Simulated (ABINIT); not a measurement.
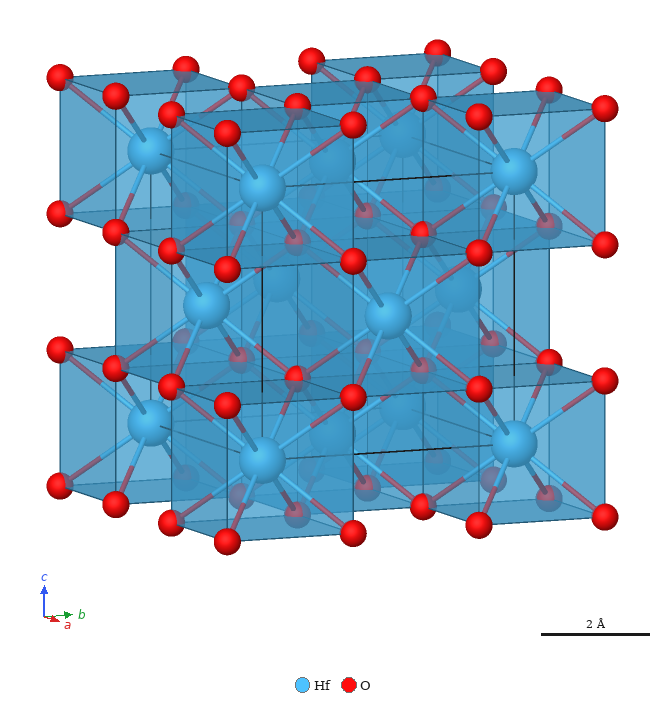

Fig. 1: The input geometry (polyhedral view of the cell 4 times as large as that of the calculation, set on its symmetry axes, seen slightly off an axis; polyhedra are completed across the faces of the cell). An atom can appear more than once, as a periodic image.

**Run report: HfO2, geometry relaxation (part 1 of 3)**

System: HfO2 (3 atoms in the cell).
Method: Kohn-Sham DFT of a periodic cell, LDA, PseudoDojo NC SR LDA v0.4.1 standard, no spin polarisation (ABINIT 10.8.3).

The structure derives from an entry of the Crystallography Open Database.

### What the program printed
```
.Version 10.8.3 of ABINIT
 Symmetries : space group Fm -3 m (#225); Bravais cF (face-center cubic)
================================================================================
 Values of the parameters that define the memory need of the present run
     intxc =       0    ionmov =       2      iscf =       7    lmnmax =       8
     lnmax =       8     mgfft =      45  mpssoang =       4    mqgrid =    3001
     natom =       3  nloc_mem =       1    nspden =       1   nspinor =       1
    nsppol =       1      nsym =      48    n1xccc =    2501    ntypat =       2
    occopt =       3   xclevel =       1
       mpw =        3723          nfft =       91125          nkpt =          20
================================================================================
================================================================================

--------------------------------------------------------------------------------
------------- Echo of variables that govern the present computation ------------
--------------------------------------------------------------------------------
 -outvars: echo values of preprocessed input variables --------
            acell      6.8348581746E+00  6.8348581746E+00  6.8348581746E+00 Bohr
              amu      1.78490000E+02  1.59994000E+01
          chkprim           0
      chksymtnons           0
          dilatmx      1.08000000E+00
             ecut      4.20000000E+01 Hartree
           ecutsm      5.00000000E-01 Hartree
           ionmov           2
              ixc           7
         kptrlatt        7    0    0      0    7    0      0    0    7
          kptrlen      4.78440072E+01
            natom           3
            nband          16
            ngfft          45      45      45
             nkpt          20
            nstep          80
             nsym          48
            ntime          50
           ntypat           2
           occopt           3
          optcell           2
           prtden           0
        prtebands           0
           prteig           0
            prtwf           0
            rprim      0.0000000000E+00  7.0710678120E-01  7.0710678120E-01
                       7.0710678120E-01  0.0000000000E+00  7.0710678120E-01
                       7.0710678120E-01  7.0710678120E-01  0.0000000000E+00
          spgroup         225
           tolmxf      2.00000000E-05
           tolsym      1.00000000E-06
           tolvrs      1.00000000E-12
           tsmear      1.83746611E-03 Hartree
            typat      1  2  2
           xangst      0.0000000000E+00  0.0000000000E+00  0.0000000000E+00
                       3.8362499975E+00  3.8362499975E+00  3.8362499975E+00
                       1.2787499992E+00  1.2787499992E+00  1.2787499992E+00
            xcart      0.0000000000E+00  0.0000000000E+00  0.0000000000E+00
                       7.2494618457E+00  7.2494618457E+00  7.2494618457E+00
                       2.4164872819E+00  2.4164872819E+00  2.4164872819E+00
             xred      0.0000000000E+00  0.0000000000E+00  0.0000000000E+00
                       7.5000000000E-01  7.5000000000E-01  7.5000000000E-01
                       2.5000000000E-01  2.5000000000E-01  2.5000000000E-01
            znucl       72.00000    8.00000

================================================================================

 chkinp: Checking input parameters for consistency.

================================================================================
== DATASET  1 ==================================================================

--- !DatasetInfo
iteration_state: {dtset: 1, }
dimensions: {natom: 3, nkpt: 20, mband: 16, nsppol: 1, nspinor: 1, nspden: 1, mpw: 3723, }
cutoff_energies: {ecut:  42.0, pawecutdg:  -1.0, }
electrons: {nelect:   2.40000000E+01, charge:   0.00000000E+00, occopt:   3.00000000E+00, tsmear:   1.83746611E-03, }
meta: {optdriver: 0, ionmov: 2, optcell: 2, iscf: 7, paral_kgb: 0, }
...

 Exchange-correlation functional for the present dataset will be:
  LDA: Perdew-Wang 92 LSD fit to Ceperley-Alder data - ixc=7
  J.P.Perdew and Y.Wang, PRB 45, 13244 (1992)

 Real(R)+Recip(G) space primitive vectors, cartesian coordinates (Bohr,Bohr^-1):
 R(1)=  0.0000000  4.8329746  4.8329746  G(1)= -0.1034560  0.1034560  0.1034560
 R(2)=  4.8329746  0.0000000  4.8329746  G(2)=  0.1034560 -0.1034560  0.1034560
 R(3)=  4.8329746  4.8329746  0.0000000  G(3)=  0.1034560  0.1034560 -0.1034560
 Unit cell volume ucvol=  2.2577379E+02 bohr^3
 Angles (23,13,12)=  6.00000000E+01  6.00000000E+01  6.00000000E+01 degrees

 getcut: wavevector=  0.0000  0.0000  0.0000  ngfft=  45  45  45
         ecut(hartree)=     48.989   => boxcut(ratio)=   2.04319

--- Pseudopotential description ------------------------------------------------
- pspini: atom type   1  psp file is ./Hf.upf
  72.00000  12.00000  180309                  znucl, zion, pspdat
12 -1012 3 -1 1618                            pspcod,pspxc,lmax,lloc,mmax
     nproj     2     2     2     2

- pspini: atom type   2  psp file is ./O.upf
   8.00000   6.00000  201201                  znucl, zion, pspdat
12 -1012 2 -1 926                             pspcod,pspxc,lmax,lloc,mmax
     nproj     2     2     1     0

   8.27749700E+02                                ecore*ucvol(ha*bohr**3)
--------------------------------------------------------------------------------

================================================================================

=== [ionmov= 2] Broyden-Fletcher-Goldfarb-Shanno method (forces)
================================================================================

--- Iteration: ( 1/50) Internal Cycle: (1/1)
--------------------------------------------------------------------------------

---SELF-CONSISTENT-FIELD CONVERGENCE--------------------------------------------

--- !BeginCycle
iteration_state: {dtset: 1, itime: 1, icycle: 1, }
solver: {iscf: 7, nstep: 80, nline: 4, wfoptalg: 0, }
tolerances: {tolvrs: 1.00E-12, }
...

     iter   Etot(hartree)      deltaE(h)  residm     vres2
 ETOT  1  -89.386278154487    -8.939E+01 8.763E-02 1.878E+03
 ETOT  2  -89.084140184163     3.021E-01 4.546E-02 3.410E+03
 ETOT  3  -89.692426278822    -6.083E-01 8.179E-03 6.748E+01
 ETOT  4  -89.702253372979    -9.827E-03 2.147E-03 2.500E-01
 ETOT  5  -89.702253861163    -4.882E-07 5.558E-04 3.282E-01
 ETOT  6  -89.702291301841    -3.744E-05 1.232E-03 1.077E-02
 ETOT  7  -89.702293360828    -2.059E-06 2.939E-04 4.715E-05
 ETOT  8  -89.702293369706    -8.878E-09 6.938E-04 3.228E-06
 ETOT  9  -89.702293370018    -3.120E-10 3.994E-04 1.659E-07
 ETOT 10  -89.702293370036    -1.845E-11 3.345E-04 3.276E-10
 ETOT 11  -89.702293370037    -4.263E-14 4.766E-04 1.676E-12
 ETOT 12  -89.702293370036     6.253E-13 1.680E-04 1.499E-13

 At SCF step   12       vres2   =  1.50E-13 < tolvrs=  1.00E-12 =>converged.

 Cartesian components of stress tensor (hartree/bohr^3)
  sigma(1 1)=  7.46736998E-04  sigma(3 2)=  0.00000000E+00
  sigma(2 2)=  7.46736998E-04  sigma(3 1)=  0.00000000E+00
  sigma(3 3)=  7.46736998E-04  sigma(2 1)=  0.00000000E+00

--- !ResultsGS
iteration_state: {dtset: 1, itime: 1, icycle: 1, }
comment   : Summary of ground state results
lattice_vectors:
- [  0.0000000,   4.8329746,   4.8329746, ]
- [  4.8329746,   0.0000000,   4.8329746, ]
- [  4.8329746,   4.8329746,   0.0000000, ]
lattice_lengths: [   6.83486,    6.83486,    6.83486, ]
lattice_angles: [ 60.000,  60.000,  60.000, ] # degrees, (23, 13, 12)
lattice_volume:   2.2577379E+02
convergence: {deltae:  6.253E-13, res2:  1.499E-13, residm:  1.680E-04, diffor: null, }
etotal    :  -8.97022934E+01
entropy   :   0.00000000E+00
fermie    :   3.54330852E-01
cartesian_stress_tensor: # hartree/bohr^3
- [  7.46736998E-04,   0.00000000E+00,   0.00000000E+00, ]
- [  0.00000000E+00,   7.46736998E-04,   0.00000000E+00, ]
- [  0.00000000E+00,   0.00000000E+00,   7.46736998E-04, ]
pressure_GPa:  -2.1970E+01
xred      :
- [  0.0000E+00,   0.0000E+00,   0.0000E+00, Hf]
- [  7.5000E-01,   7.5000E-01,   7.5000E-01,  O]
- [  2.5000E-01,   2.5000E-01,   2.5000E-01,  O]
cartesian_forces: # hartree/bohr
- [ -0.00000000E+00,  -0.00000000E+00,  -0.00000000E+00, ]
- [ -0.00000000E+00,  -0.00000000E+00,  -0.00000000E+00, ]
- [ -0.00000000E+00,  -0.00000000E+00,  -0.00000000E+00, ]
force_length_stats: {min:   0.00000000E+00, max:   0.00000000E+00, mean:   0.00000000E+00, }
...

 Integrated electronic density in atomic spheres:
 ------------------------------------------------
 Atom  Sphere_radius  Integrated_density
    1        2.00000          8.26561037
    2        2.00000          6.29578028
    3        2.00000          6.29578028

---OUTPUT-----------------------------------------------------------------------

 Cartesian coordinates (xcart) [bohr]
  0.00000000000000E+00  0.00000000000000E+00  0.00000000000000E+00
  7.24946184569987E+00  7.24946184569987E+00  7.24946184569987E+00
  2.41648728189996E+00  2.41648728189996E+00  2.41648728189996E+00
 Reduced coordinates (xred)
  0.00000000000000E+00  0.00000000000000E+00  0.00000000000000E+00
  7.50000000000000E-01  7.50000000000000E-01  7.50000000000000E-01
  2.50000000000000E-01  2.50000000000000E-01  2.50000000000000E-01
 Cartesian forces (fcart) [Ha/bohr]; max,rms= 0.00000E+00 0.00000E+00 (free atoms)
 -0.00000000000000E+00 -0.00000000000000E+00 -0.00000000000000E+00
 -0.00000000000000E+00 -0.00000000000000E+00 -0.00000000000000E+00
 -0.00000000000000E+00 -0.00000000000000E+00 -0.00000000000000E+00
 Gradient of E wrt nuclear positions in reduced coordinates (gred)
  0.00000000000000E+00  0.00000000000000E+00  0.00000000000000E+00
  0.00000000000000E+00  0.00000000000000E+00  0.00000000000000E+00
  0.00000000000000E+00  0.00000000000000E+00  0.00000000000000E+00
 Scale of Primitive Cell (acell) [bohr]
  6.83485817460000E+00  6.83485817460000E+00  6.83485817460000E+00
 Real space primitive translations (rprimd) [bohr]
  0.00000000000000E+00  4.83297456379991E+00  4.83297456379991E+00
  4.83297456379991E+00  0.00000000000000E+00  4.83297456379991E+00
  4.83297456379991E+00  4.83297456379991E+00  0.00000000000000E+00
 Unitary Cell Volume (ucvol) [Bohr^3]=  2.25773790277132E+02
 Angles (23,13,12)= [degrees]
  6.00000000000000E+01  6.00000000000000E+01  6.00000000000000E+01
 Lengths [Bohr]
  6.83485817473003E+00  6.83485817473003E+00  6.83485817473003E+00
 Stress tensor in cartesian coordinates (strten) [Ha/bohr^3]
  7.46736997596642E-04  0.00000000000000E+00  0.00000000000000E+00
  0.00000000000000E+00  7.46736997596639E-04  0.00000000000000E+00
  0.00000000000000E+00  0.00000000000000E+00  7.46736997596639E-04
 Total energy (etotal) [Ha]= -8.97022933700359E+01

--- Iteration: ( 2/50) Internal Cycle: (1/1)
--------------------------------------------------------------------------------

---SELF-CONSISTENT-FIELD CONVERGENCE--------------------------------------------

--- !BeginCycle
iteration_state: {dtset: 1, itime: 2, icycle: 1, }
solver: {iscf: 7, nstep: 80, nline: 4, wfoptalg: 0, }
tolerances: {tolvrs: 1.00E-12, }
...

     iter   Etot(hartree)      deltaE(h)  residm     vres2
 ETOT  1  -89.670463357648    -8.967E+01 4.512E-03 3.157E+02
 ETOT  2  -89.645013421505     2.545E-02 8.551E-03 3.831E+02
 ETOT  3  -89.708247744010    -6.323E-02 1.039E-02 1.212E+01
 ETOT  4  -89.709652074673    -1.404E-03 1.064E-03 4.476E-01
 ETOT  5  -89.709702891444    -5.082E-05 1.981E-03 1.019E-03
 ETOT  6  -89.709702936696    -4.525E-08 1.088E-03 3.510E-05
 ETOT  7  -89.709702940063    -3.367E-09 4.715E-04 5.160E-07
 ETOT  8  -89.709702940157    -9.355E-11 5.289E-04 3.310E-09
 ETOT  9  -89.709702940161    -3.908E-12 3.217E-04 2.074E-11
 ETOT 10  -89.709702940158     2.743E-12 3.973E-04 3.701E-15

 At SCF step   10       vres2   =  3.70E-15 < tolvrs=  1.00E-12 =>converged.

 Cartesian components of stress tensor (hartree/bohr^3)
  sigma(1 1)=  2.18993646E-04  sigma(3 2)=  0.00000000E+00
  sigma(2 2)=  2.18993646E-04  sigma(3 1)=  0.00000000E+00
  sigma(3 3)=  2.18993646E-04  sigma(2 1)=  0.00000000E+00
```

Run time: a run of the LDA cell relaxation behind this (3 atoms in its input) needed 4.6 min (wall time) on one thread of AMD EPYC 7R43 (Zen 3). The command was `abinit run.abi > log 2>&1`. The host was shared with other jobs, which can slow a run.
